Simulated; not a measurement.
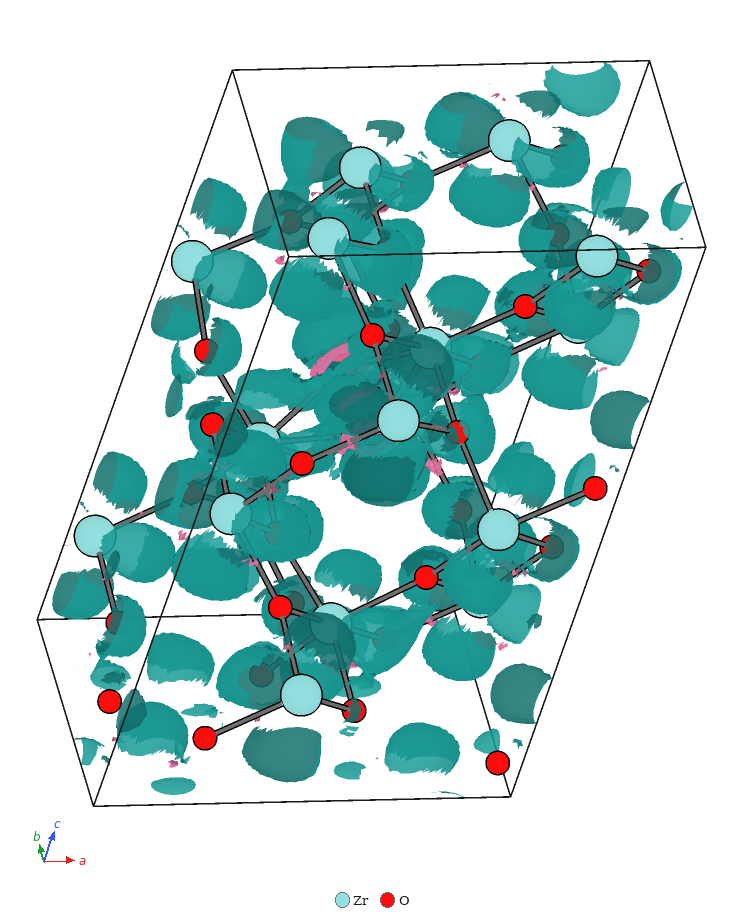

*Interstitial O in ZrO2 (48-site supercell, charge −1 at the neutral defect's positions). Change of density from the neutral defect, for each electron added, positive where density is gained: teal surfaces at +0.002 and pink ones at −0.002 1/Å³, in the supercell (defect at the centre) seen at an oblique angle (the regions close to the nuclei are left out). Cores are masked to 1.0 Å (Zr) and 0.6 Å (O).*

Host space group I4_1/amd; k mesh 2×2×1, Gaussian smearing of 0.05 eV; spin-polarised; the charge is compensated by a uniform background, with no correction for the cell's size. The O atom has relaxed 1.4 Å away from where it was put; distances are from its end position. The host cell comes from a database of computed structures, not from a measurement. Periodic copies of the defect are only 8.3 Å apart, so its states may overlap. The defect started at one place with small seeded moments; other sites and spin states weren't tried.

Level of theory: DFT PBE, scalar-relativistic, plane waves, PAW.

Core electrons are frozen (PAW), so the fields are smoothed inside the atomic spheres.

> Does the defect hold the charge?

The map is the change of the whole density, so it holds the host's screening as well as the carrier: under 10 % of it stands above the even share that like atoms far from the site hold, and under 10 % lies on the two atoms within 1.8 Å of the site, out of 49.
- Shares are sums over atomic cells sized by the Bader volumes.
- The moment goes from 0.0 to 0.3 μB; a value that isn't whole means levels partly filled under the smearing.
- The charged cell has no gap at its Fermi level and the moment changes by less than the charge: the charge is exchanged largely with partly filled bands or levels, so in this small cell it isn't a clean charge state of the defect, whatever the isolated defect does.

Run times: 4 timed runs behind this (inputs of 48 to 49 atoms) took 6.2 s to 8.3 min of wall time each, on 4 threads of AMD EPYC 7R43 (Zen 3). Launch command: `dft run input.yaml --threads 4 --pin off --max-ram 10240MiB --backend cpu --events-out ev --progress --plain --runs-dir out`. The machines were shared, and the program was a development build.
